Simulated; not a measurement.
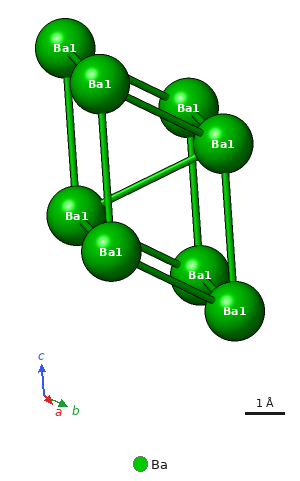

Solid Ba (Im-3m): the ratio of the cell's length along [111] to its lengths across, counted as 1 for the reference, is changed at fixed volume (a trigonal path), with the atoms kept at their fractional coordinates. x, y and z are the Cartesian axes of the input. The picture shows the reference cell. A ball-and-stick model of the cell of the calculation, seen slightly off an axis.

Computed with DFT PBE, scalar-relativistic, plane waves, PAW. (plane-wave cutoff 420 eV; k-point mesh 18 × 18 × 18; occupations gaussian; smearing width 0.15 eV; no spin polarisation). Energies (free energies at the smearing named) are counted from the relaxed crystal.

Input file:
```yaml
crystal:
  lattice:
    - [-2.5100913235, 2.5100913235, 2.5100913235]
    - [2.5100913235, -2.5100913235, 2.5100913235]
    - [2.5100913235, 2.5100913235, -2.5100913235]
  atoms:
    - { symbol: Ba, position: [0.0, 0.0, 0.0] }
basis:
  ecutwfc: 420
kpoints:
  mp_grid: { grid: [18, 18, 18] }
hamiltonian:
  xc: pbe
scf:
  occupations: { method: gaussian, width: 0.15 }
output:
  forces: true
  stress: true
  eigenvalues: true
```

Give the energy at each point (the relative ratio: 0.50, 0.60, 0.71, 0.85, 0.93, 1.00, 1.08, 1.20, 1.41, 1.70, 2.00).

| axial ratio over its reference value | E − E(ref) (meV/atom) |
| --- | --- |
| 0.50 | 1758 |
| 0.60 | 932 |
| 0.71 | 409 |
| 0.85 | 83 |
| 0.93 | 15 |
| 1.00 | 0 |
| 1.08 | 15 |
| 1.20 | 70 |
| 1.41 | 180 |
| 1.70 | 277 |
| 2.00 | 308 |

Of the computed points the lowest is at the relative ratio 1.00, 0 meV/atom. The distortion takes the space group from Im-3m to R-3m, except for Pm-3m at 2.00. At the relative ratio 2.00 the cell of the drawing goes a 4.348 → 3.985 Å, b 4.348 → 3.985 Å, c 4.348 → 3.985 Å, α 109.5° → 90.0°, β 109.5° → 90.0°, γ 109.5° → 90.0°.

Time and hardware: 11 of the runs behind this (PBE single point) took 5 to 20 s of wall time each (median 18 s), on one thread (processor not recorded). The program was a development build.
